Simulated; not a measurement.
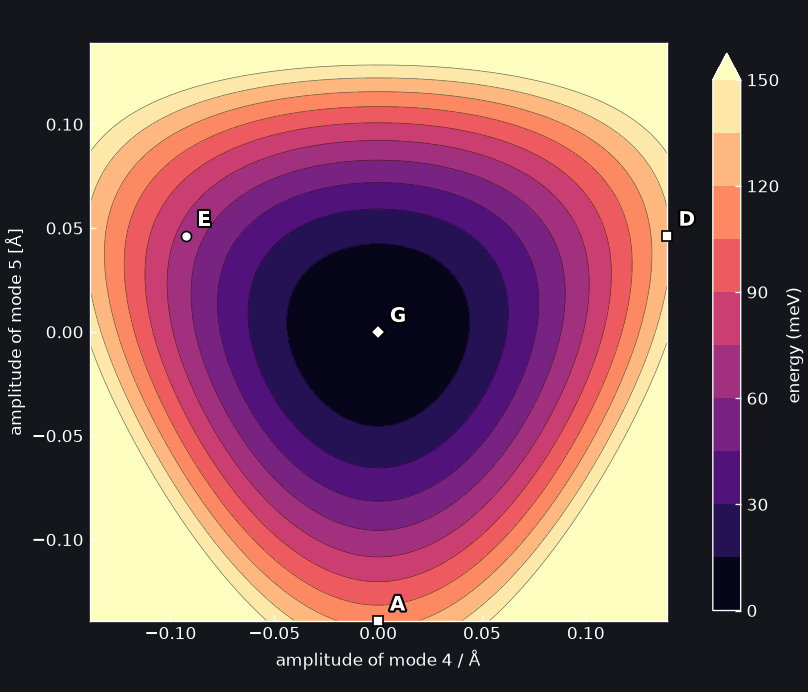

Be (P6_3/mmc, No. 194; 2 atoms in the cell). 
- The energy is mapped over two normal modes frozen in (zone-centre modes of the 2-atom cell of this scan).
- First axis: amplitude of mode 4 (485 cm⁻¹), largest displacement. Second axis: amplitude of mode 5 (485 cm⁻¹), largest displacement.
- Nothing is relaxed (the cell and all other modes fixed).
- The scan uses a 7 × 7 grid; 28 points were computed and 21 follow by symmetry.
- Points are written as (first, second).
- Energies: meV per cell, counted from the lowest grid point.
- Computed with DFT PBE+D3(BJ), scalar-relativistic, plane waves, PAW. Settings: cutoff 520 eV, k-mesh 24×24×12 in the order of the run's cell vectors, gaussian smearing 0.15 eV, no spin polarisation.

In the figure: filled contours, one colour for all values above the top of the scale, lettered points. Between grid points the surface is interpolated.

Question: Is D the lowest point of the computed grid?

Answer: No. D lies 132 meV above the lowest grid point, which is at (0.000 Å, 0.000 Å).

Question: What kind of point is each of E, G: minimum, saddle, maximum or slope?

Answer: E: on a slope; G: minimum. (In these two coordinates alone; a stationary point may lie a little off the grid point.)

Time and hardware: the run behind this (2 atoms in its input) took 6.6 min on one thread of Arm Neoverse V1. Launch command: `dft run input.yaml --threads 1 --pin off --max-ram 2048MiB --backend cpu --events-out ev --progress --plain --runs-dir out`. The host was shared with other jobs. The program was a development build.
